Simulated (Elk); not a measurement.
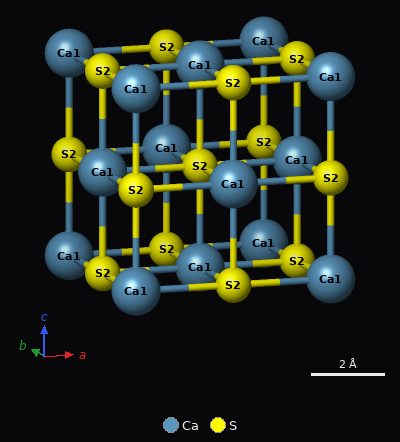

Fig. 1: The structure (ball-and-stick view of the cell 4 times as large as that of the calculation, set on its symmetry axes, seen slightly off an axis; atoms are numbered from 1 in the order of the input).

## Run report: CaS, single-point calculation

System: CaS (2 atoms in the cell).
Method: DFT, LDA (Perdew-Wang), all-electron APW+lo, Dirac cores, scalar-relativistic bands; ground state, no spin polarisation (Elk 11.2.3 (patched build)).

The structure derives from an entry of the Crystallography Open Database.

The input (elk.in)
```
tasks
  0

xctype
  3

rgkmax
  7.5

gmaxvr
  14.0

lmaxapw
  9

lmaxo
  7

lmaxi
  2

nrmtscf
  1.5

lradstp
  4

nempty
  5

epspot
  1e-06

epsengy
  0.0001

maxscl
  150

swidth
  0.001

sppath
  './'

avec
  0.00000000000 5.37249137231 5.37249137231
  5.37249137231 0.00000000000 5.37249137231
  5.37249137231 5.37249137231 0.00000000000

atoms
  2
  'Ca.in'
  1
  0.000000000000 0.000000000000 0.000000000000   0.000 0.000 0.000
  'S.in'
  1
  0.500000000000 0.500000000000 0.500000000000   0.000 0.000 0.000

ngridk
  8 8 8
```

Run on 1 thread of Intel Xeon @ 2.90GHz (Ice Lake), 64 GiB of memory available, shared host.

Command:
```bash
OMP_NUM_THREADS=1 elk
```

Standard output
```
┌─────────────────────────────────┐
│ Elk code version 11.2.3 started │
└─────────────────────────────────┘

┌──────────────────┐
│ Current task : 0 │
└──────────────────┘

┌──────────────────┐
│ Elk code stopped │
└──────────────────┘
```

INFO.OUT (set-up, first and last loops)
```
┌─────────────────────────┐
│ Elk code version 11.2.3 │
└─────────────────────────┘

All units are atomic (Hartree, Bohr, etc.)

┌─────────────────────────────────────────────────┐
│ Ground-state run starting from atomic densities │
└─────────────────────────────────────────────────┘

Lattice vectors :
   0.000000000       5.372491372       5.372491372
   5.372491372       0.000000000       5.372491372
   5.372491372       5.372491372       0.000000000

Reciprocal lattice vectors :
 -0.5847552720      0.5847552720      0.5847552720
  0.5847552720     -0.5847552720      0.5847552720
  0.5847552720      0.5847552720     -0.5847552720

Unit cell volume      :    310.1395667
Brillouin zone volume :   0.7998018958

Muffin-tin inner radius fraction :   0.1000000000E-01

Nuclei treated as point charges

Species : 1 (Ca)
 parameters loaded from : Ca.in
 name : calcium
 nuclear charge    :   -20.00000000
 electronic charge :    20.00000000
 atomic mass :    73057.72475
 muffin-tin radius :    2.400000000
 number of radial points in muffin-tin :    749
 inner part over the whole radius :   0.9308638055E-02
 number on inner part of muffin-tin    :    529
 approximate nuclear radius :   0.6614485811E-04
 number of mesh points to nuclear radius :    255
 atomic positions (lattice), magnetic fields (Cartesian) :
  1 :   0.00000000  0.00000000  0.00000000    0.00000000  0.00000000  0.00000000

Species : 2 (S)
 parameters loaded from : S.in
 name : sulphur
 nuclear charge    :   -16.00000000
 electronic charge :    16.00000000
 atomic mass :    58450.91931
 muffin-tin radius :    2.200000000
 number of radial points in muffin-tin :    597
 inner part over the whole radius :   0.9686679826E-02
 number on inner part of muffin-tin    :    421
 approximate nuclear radius :   0.6195814986E-04
 number of mesh points to nuclear radius :    199
 atomic positions (lattice), magnetic fields (Cartesian) :
  1 :   0.50000000  0.50000000  0.50000000    0.00000000  0.00000000  0.00000000

Total number of atoms per unit cell :    2
Total muffin-tin volume :    102.5080739
 ratio of muffin-tin to unit cell volume :   0.3305223999

Spin treatment :
 spin-unpolarised

Number of Bravais lattice symmetries :   48
Number of crystal symmetries         :   48
Crystal has inversion symmetry
Real symmetric eigensolver will be used

k-point grid :      8     8     8
k-point offset :    0.000000000       0.000000000       0.000000000
k-point set is reduced with full crystal symmetry group
Total number of k-points :       29

Muffin-tin radius times maximum |G+k| :    7.500000000
 using average radius
Maximum |G+k| for APW functions       :    3.260869565
Maximum (1/2)|G+k|²                   :    5.316635161
Maximum |G| for potential and density :    14.00000000
Constant for pseudocharge density :    8
 order of it for each species :   15  15
 order of it for pair densities of each species (exact exchange by exxq0 0: 16) :   12  10
Radial integration step length :    4

G-vector grid sizes :     35    35    35
Number of G-vectors :    14331

Maximum angular momentum used for
 APW functions            :    9
 outer part of muffin-tin :    7
 inner part of muffin-tin :    2

Total nuclear charge    :   -36.00000000
Total core charge       :    20.00000000
Total valence charge    :    16.00000000
Total excess charge     :    0.000000000
Total electronic charge :    36.00000000

Effective Wigner radius, rₛ :    1.271711764

Number of empty states         :     10
Total number of valence states :     19
Total number of core states    :     20

Third-order local-orbitals added for an l without core states : T
Total number of local-orbitals :     33

Exchange-correlation functional :      3     0     0
 Perdew-Wang/Ceperley-Alder, Phys. Rev. B 45, 13244 (1992)
 gradient requirement :    0
 local density approximation (LDA)

Smearing type :    3
 Fermi-Dirac
Smearing width :   0.1000000000E-02
Effective electronic temperature (K) :    315.7750248

Mixing type :    3
 Broyden mixing, J. Phys. A: Math. Gen. 17, L317 (1984)

Kohn-Sham potential initialised from atomic data

┌──────────────────────────────┐
│ Self-consistent loop started │
└──────────────────────────────┘

┌─────────────────┐
│ Loop number : 1 │
└─────────────────┘

Energies :
 Fermi                       :     0.33182994139240E-01
 sum of occupied eigenvalues :     -621.05512504100
 electron kinetic            :      1083.3313931769
 core electron kinetic       :      1024.1023424064
 Coulomb                     :     -2101.5093053595
 Coulomb potential           :     -1622.1132332291
 nuclear-nuclear             :     -172.41063363432
 electron-nuclear            :     -2239.9226337145
 Hartree                     :      310.82396198932
 Madelung                    :     -1290.4526887449
 xc potential                :     -82.273284988819
 exchange                    :     -56.209026128763
 correlation                 :     -2.8562283044454
 electron entropic           :    -0.19661759379483E-11
 total energy                :     -1077.2431666158

Charges :
 core                        :    20.00000000
 valence                     :    16.00000000
 interstitial                :    3.099845309
 muffin-tins (core leakage)
  species : 1 (Ca)
   atom 1                    :    18.11570837     ( -0.7287922728E-06)
  species : 2 (S)
   atom 1                    :    14.78444632     (  0.7064754537E-04)
 total in muffin-tins        :    32.90015469
 total calculated charge     :    35.99975081
 total charge                :    36.00000000
 error                       :   0.2491876413E-03

[... loops left out ...]

┌──────────────────┐
│ Loop number : 14 │
└──────────────────┘

Energies :
 Fermi                       :     0.14815827580924
 sum of occupied eigenvalues :     -617.37952703276
 electron kinetic            :      1083.0087653373
 core electron kinetic       :      1024.1950792179
 Coulomb                     :     -2100.9674441545
 Coulomb potential           :     -1622.3877786457
 nuclear-nuclear             :     -172.41063363432
 electron-nuclear            :     -2238.5606488690
 Hartree                     :      310.00383834882
 Madelung                    :     -1289.7735548316
 xc potential                :     -78.000513724350
 exchange                    :     -56.135204577806
 correlation                 :     -2.8526064896499
 electron entropic           :    -0.19603723993863E-11
 total energy                :     -1076.9464898846

Charges :
 core                        :    20.00000000
 valence                     :    16.00000000
 interstitial                :    3.260748871
 muffin-tins (core leakage)
  species : 1 (Ca)
   atom 1                    :    18.17956805     ( -0.7288968185E-06)
  species : 2 (S)
   atom 1                    :    14.55968308     (  0.7052122727E-04)
 total in muffin-tins        :    32.73925113
 total calculated charge     :    35.99975591
 total charge                :    36.00000000
 error                       :   0.2440922414E-03

┌──────────────────────────────┐
│ Self-consistent loop stopped │
└──────────────────────────────┘

Wrote STATE.OUT
```

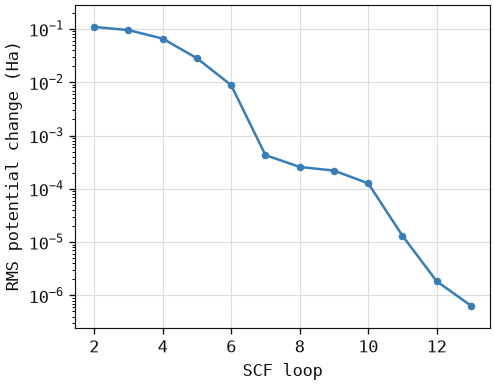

Fig. 2: Convergence of the self-consistent field: RMS potential change against the SCF loop. The residual falls at every step.

Summary

- outcome: converged
- space group (tolerance 0.01 Å): Fm-3m (225)
- total energy: −1076.946490 hartree
- Fermi energy: 0.148158 hartree
- gap on the k-point mesh: 2.14 eV
- wall time: 8.3 s
- peak memory: 0.07 GiB
